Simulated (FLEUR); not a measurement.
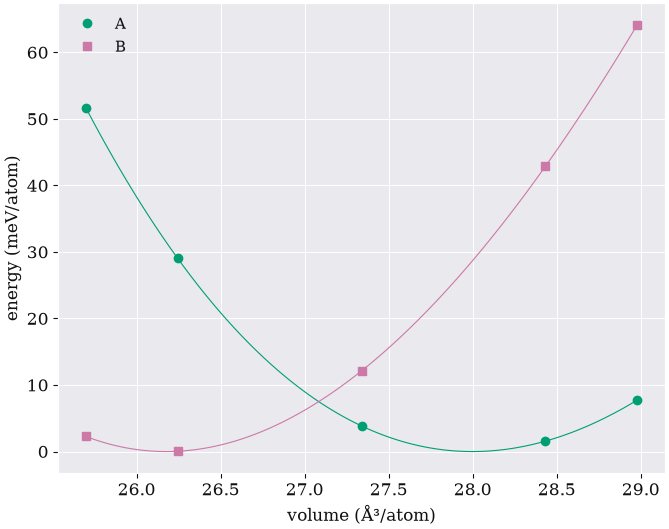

The figure compares two calculations of the energy against volume, each curve from its own zero. The first is for LaP, space group Fm-3m (No. 225).

The cell holds 2 atoms.

Method: all-electron LAPW DFT, no spin polarisation; energies at scaled volumes of the given cell, shape and fractions fixed, counted from the fit's minimum, third-order Birch-Murnaghan fit (FLEUR MaX-R8.1 (later development tree)). Level: r2SCAN.

- k mesh: 8×8×8
- occupations: Fermi–Dirac
- smearing width: 0.05 eV
- potentials: all electron
- program settings: basis FLAPW, kmax 4.47 1/bohr

In the second, the level changes from r2SCAN to LDA.

> Which of A and B is the second calculation, and what did the change do?

B. The equilibrium volume falls from 28.00 to 26.18 Å³/atom (−6.5 %) and the bulk modulus rises from 76.3 to 80.8 GPa (+5.9 %).

V0 and the bulk modulus come from third-order Birch–Murnaghan fits.
